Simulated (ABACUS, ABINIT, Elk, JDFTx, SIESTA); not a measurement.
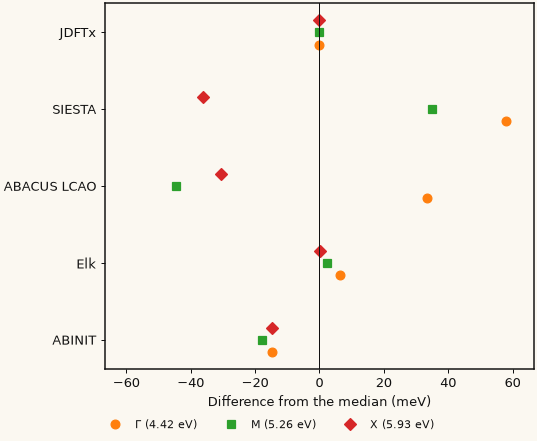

Lowest conduction level at each named k point, counted from the valence-band top at M, for CsCl-type CsBr, space group Pm-3m (No. 221), 2 atoms in the cell; cubic a = 4.326 Å. Five programs ran PBE (no spin polarisation, no spin-orbit coupling) on the same cell and 6×6×6 k mesh. The plot shows each result less the median of the plane-wave and all-electron runs, which the legend gives.

Question: How well do the programs agree?

Answer: The plane-wave and all-electron programs (JDFTx, ABINIT and Elk) agree within 21 meV at these points. SIESTA departs by up to +58 meV (at Γ) and ABACUS LCAO departs by up to −45 meV (at M).

```csv
program,kind,valence electrons,Γ (eV),M (eV),X (eV)
ABINIT,plane waves,16,4.405,5.243,5.918
Elk,all-electron,–,4.426,5.263,5.933
ABACUS LCAO,local basis,26,4.453,5.216,5.902
SIESTA,local basis,16,4.478,5.296,5.897
JDFTx,plane waves,16,4.420,5.261,5.933
```

Settings. JTH PAW PBE v2.0, 544 eV cutoff, Fermi-Dirac smearing of 0.05 eV (ABINIT). all-electron APW+lo, Fermi-Dirac smearing of 0.05 eV (Elk 11.2.3 (patched build)). PseudoDojo NC SR 0.5 PBE stringent, DZP LCAO (the cutoffs set its grid) basis, Fermi-Dirac smearing of 0.05 eV (ABACUS). PseudoDojo 0.4 standard (PBE files), Fermi-Dirac smearing of 0.05 eV (SIESTA). PseudoDojo-SR-PBE-0.5-standard, 680 eV cutoff, Fermi-Dirac smearing of 0.05 eV (JDFTx).

Spin-orbit coupling is left out, which matters for Cs and Br. LDA, GGA and most meta-GGA functionals understate gaps. SIESTA and ABACUS LCAO: the basis of atomic orbitals isn't converged, which shifts gaps and empty levels. ABACUS LCAO: the atomic orbitals were generated for these runs and aren't a published set.

Wall times with 2 atoms in the input: PBE single point in ABINIT, 24 s on one thread. The hosts were shared with other jobs, which can slow a run.
